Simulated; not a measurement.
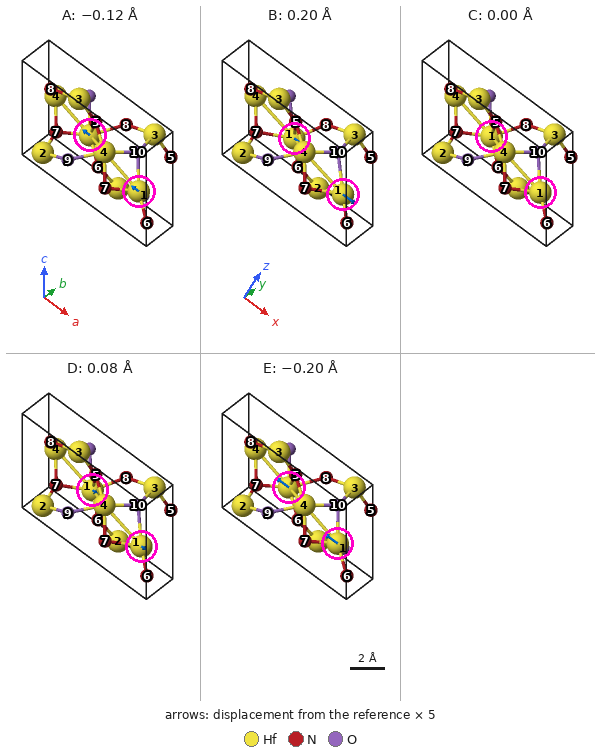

Energy scan for solid Hf2N2O (Cc), in which Hf1 (one in each cell of 10 atoms) is moved along Cartesian [1 0 0], all else fixed. Style: ball-and-stick. Shown: the conventional cell (2 times the calculation's cell), slightly off an axis. The ringed atoms are those of the scanned coordinate. Blue arrows: displacements from the reference. Lengths and directions refer to the drawn axes.

Level of theory: DFT PBEsol, scalar-relativistic, plane waves, PAW. Set-up: plane-wave cutoff 420 eV; k-point mesh 6 × 6 × 6; occupations gaussian; smearing width 0.05 eV; no spin polarisation. Energies (free energies at the smearing named) are counted from the relaxed crystal.

Order these geometries by energy, lowest first.

Answer. Lowest first: C (the displacement 0.00 Å, 0 meV/cell), D (the displacement 0.08 Å, 61 meV/cell), A (the displacement −0.12 Å, 134 meV/cell), E (the displacement −0.20 Å, 377 meV/cell), B (the displacement 0.20 Å, 396 meV/cell). Over the whole scan: of the computed points the lowest is at the displacement 0.00 Å, 0 meV/cell. At the ends of the scan the energy is 377 meV/cell (−0.20 Å) and 396 meV/cell (0.20 Å). The curvature at zero is about 19 eV/Å². The well is nearly symmetric. At the highest point the shortest interatomic distance is 1.88 Å, against 2.02 Å in the reference. The distortion takes the space group from Cc to P1.

Time and hardware: 8 of the runs behind this (PBEsol single point; inputs of 10 atoms) needed 23 to 49 s of wall time each (median 32 s), on 2 threads of Intel Xeon 6975P-C (Granite Rapids). Launch command: `dft run input.yaml --threads 2 --pin off --max-ram 5120MiB --backend cpu --events-out ev --progress --plain --runs-dir out`. The hosts were shared with other jobs. The program was a development build.
